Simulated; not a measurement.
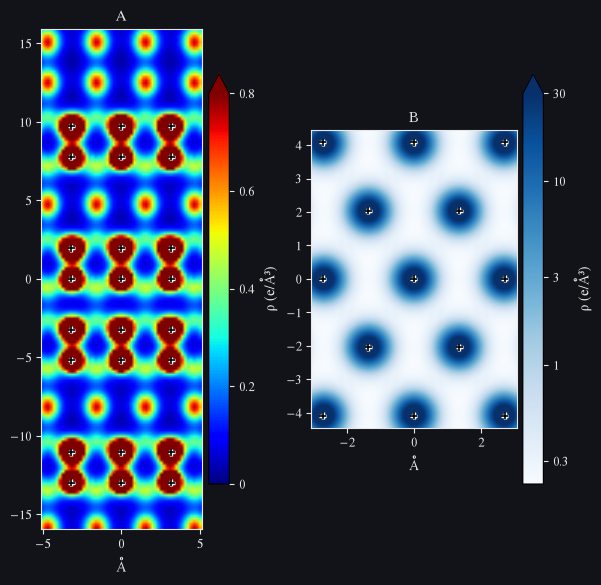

The valence electron density of 2 systems, each on a plane through atoms (crosses mark nuclei in the plane).

All numbers below come from DFT PBEsol, scalar-relativistic, plane waves, PAW.

System 1: GaN (interface cell), the (010) plane of the calculation cell. 

System 2: Cu, the (110) plane of the conventional cell. Space group I4/mmm; a cell that goes back to a database of computed crystals (as listed there, or changed since), not necessarily the ambient phase; computed without spin polarisation.

```
CELL_PARAMETERS angstrom
2.89018 0.00000 0.00000
0.00000 2.89018 0.00000
0.00000 0.00000 2.72001
ATOMIC_POSITIONS crystal
Cu 0.00000 0.00000 0.00000
Cu 0.50000 0.50000 0.50000
```

### Which map belongs to which system?

Panel A is system 1, GaN: the plane holds Ga and N. Ga–N (1.95 Å): the density is about 0.79 e/Å³ at the midpoint. Panel B is system 2, Cu: the plane holds Cu. Cu–Cu (2.45 Å): the density is about 0.31 e/Å³ at the midpoint.

Wall time of the runs: PBEsol single point, 26 s on one thread of Arm Neoverse V2; PBEsol cell relaxation (24 atoms), 61 s on 2 threads of AMD EPYC 9R45 (Zen 5). The times give a sense of scale, and aren't a controlled comparison. The hosts were shared, so the times are rough. The program was a development build.
